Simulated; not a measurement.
System: W, space group Im-3m (No. 229).

Starting cell:
```xyz
4
Lattice="-1.5973 1.5973 -1.5973 -1.5973 -1.5973 1.5973 0.0000 6.3892 6.3892" Properties=species:S:1:pos:R:3 pbc="T T T"
W     0.0000    5.5905    5.5905
W    -1.5973    0.7986    0.7986
W     0.0000    2.3960    2.3960
W    -1.5973    3.9932    3.9932
```

How it was computed, with an electronic-structure code: rigid slide of a crystal across a plane by tilting cell vector c, one fault a cell, unrelaxed, by plane-wave density functional theory with PAW datasets, free energies less that of the undisturbed cell; scalar-relativistic. Level: PBEsol, no spin polarisation.

- wave cutoff: 420 eV
- k mesh: 18×18×5
- occupations: Gaussian
- smearing width: 0.15 eV
- k shift: (0, 0, 0) (mesh steps)
- start: as given
- height of the cut: 0 (fraction of cell vector c)
- slip vector: (1, -1) (multiples of cell vectors a and b)

The points at slip 0.5833, 0.6667, 0.75, 0.8333 and 0.9167 follow from computed ones by symmetry.

Predict the fault energy and shear traction against slip. The slip takes the values 0.0000, 0.0833, 0.1667, 0.2500, 0.3333, 0.4167, 0.5000, 0.5833, 0.6667, 0.7500, 0.8333, 0.9167.

The highest fault energy among the points, a lower bound to the barrier to rigid slip along this vector, is 4910 mJ/m² at slip 0.5; no local minimum, hence no metastable fault, shows among the points. The shear traction goes from 0.00 GPa at slip 0.0000 to −21.11 GPa at 0.9167, not monotonically, with a high of 38.36 GPa at 0.4167 and a low of −38.36 GPa at 0.5833. The spacing at cut is 2.26 Å.

```json
{"slip (fraction of the slip vector)": "0.0000", "fault energy (mJ/m²)": "0.0", "shear traction (GPa)": "0.00"}
{"slip (fraction of the slip vector)": "0.0833", "fault energy (mJ/m²)": "447.3", "shear traction (GPa)": "21.11"}
{"slip (fraction of the slip vector)": "0.1667", "fault energy (mJ/m²)": "1211.1", "shear traction (GPa)": "14.21"}
{"slip (fraction of the slip vector)": "0.2500", "fault energy (mJ/m²)": "1597.5", "shear traction (GPa)": "12.89"}
{"slip (fraction of the slip vector)": "0.3333", "fault energy (mJ/m²)": "2536.9", "shear traction (GPa)": "37.49"}
{"slip (fraction of the slip vector)": "0.4167", "fault energy (mJ/m²)": "4099.3", "shear traction (GPa)": "38.36"}
{"slip (fraction of the slip vector)": "0.5000", "fault energy (mJ/m²)": "4911.9", "shear traction (GPa)": "-0.02"}
{"slip (fraction of the slip vector)": "0.5833", "fault energy (mJ/m²)": "4099.3", "shear traction (GPa)": "-38.36"}
{"slip (fraction of the slip vector)": "0.6667", "fault energy (mJ/m²)": "2536.9", "shear traction (GPa)": "-37.49"}
{"slip (fraction of the slip vector)": "0.7500", "fault energy (mJ/m²)": "1597.5", "shear traction (GPa)": "-12.89"}
{"slip (fraction of the slip vector)": "0.8333", "fault energy (mJ/m²)": "1211.1", "shear traction (GPa)": "-14.21"}
{"slip (fraction of the slip vector)": "0.9167", "fault energy (mJ/m²)": "447.3", "shear traction (GPa)": "-21.11"}
```

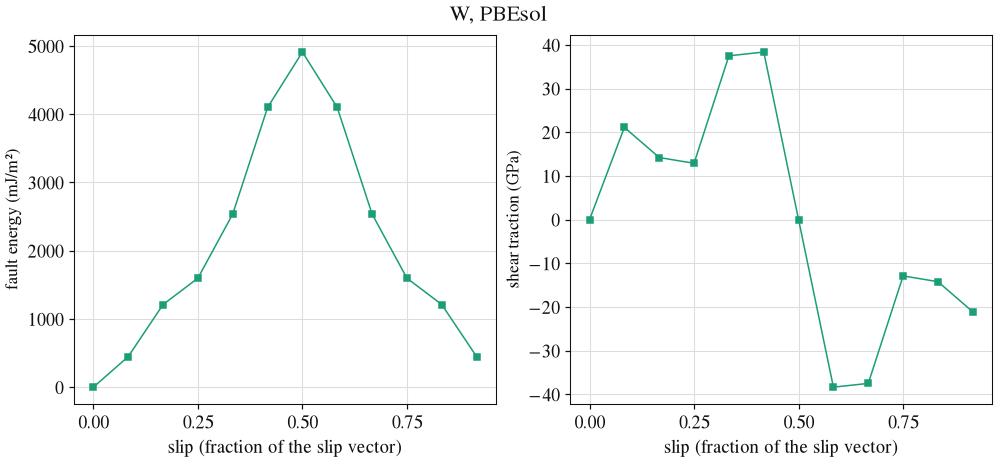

Keep in mind: atoms far too close at some points of the scan; reference crystal is not relaxed.

Run times: 7 of the runs behind this (PBEsol single point; inputs of 4 atoms) took 12 to 21 s of wall time each (median 13 s), on 2 threads of Arm Neoverse V1 or Intel Xeon Platinum 8488C (Sapphire Rapids). Launch command: `dft run input.yaml --threads 2 --pin off --max-ram 5120MiB --backend cpu --events-out ev --progress --plain --runs-dir out`. The hosts were shared, and the program was a development build.
